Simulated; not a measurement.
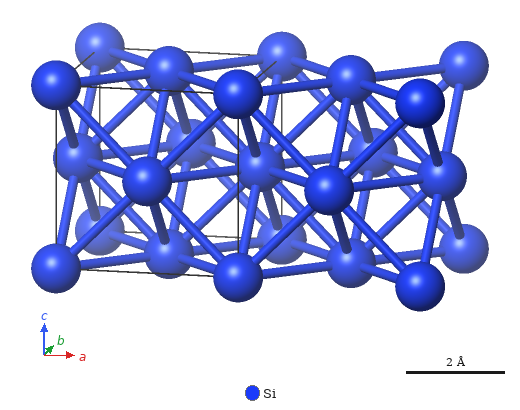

The starting point is a symmetric starting cell of Si. A ball-and-stick model of the conventional cell (4 times the calculation's cell), repeated 2 × 1 × 1 with one cell outlined, seen slightly off an axis. Lengths and directions refer to the drawn axes.

Theory: DFT LDA, scalar-relativistic, plane waves, PAW. Set-up: plane-wave cutoff 420 eV; k-point mesh 18 × 18 × 18; occupations gaussian; smearing width 0.1 eV; no spin polarisation.

The variant: All lengths are scaled by −3.6 % (volume −10.5 %), the atoms keeping their fractional coordinates. No relaxation follows. The starting cell wasn't computed here and needn't be at equilibrium, so pressure and forces aren't due to the change alone.

What is the effect?

Answer. Some distances before and after: Si–Si 2.702 → 2.604 Å. The space group stays Fm-3m (No. 225). The pressure is 12.5 GPa (not all of it need come from the change, since the unchanged cell can be under pressure at this level too). All forces vanish by symmetry.

The changed structure in the same view:

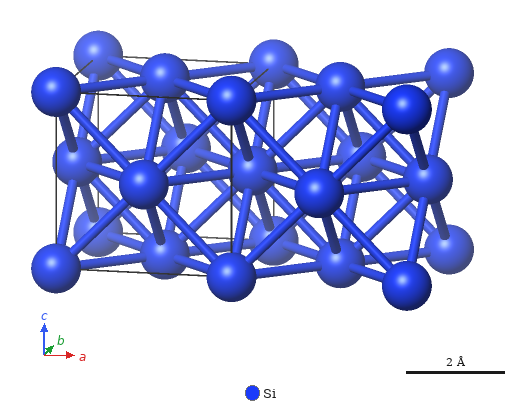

Run time: the LDA single point behind this took 2.6 s (wall time) on one thread (processor not recorded). The command was `dft run input.yaml --threads 1 --pin off --max-ram 1331MiB --backend cpu --events-out ev --progress --plain --runs-dir out`. The program was a development build.
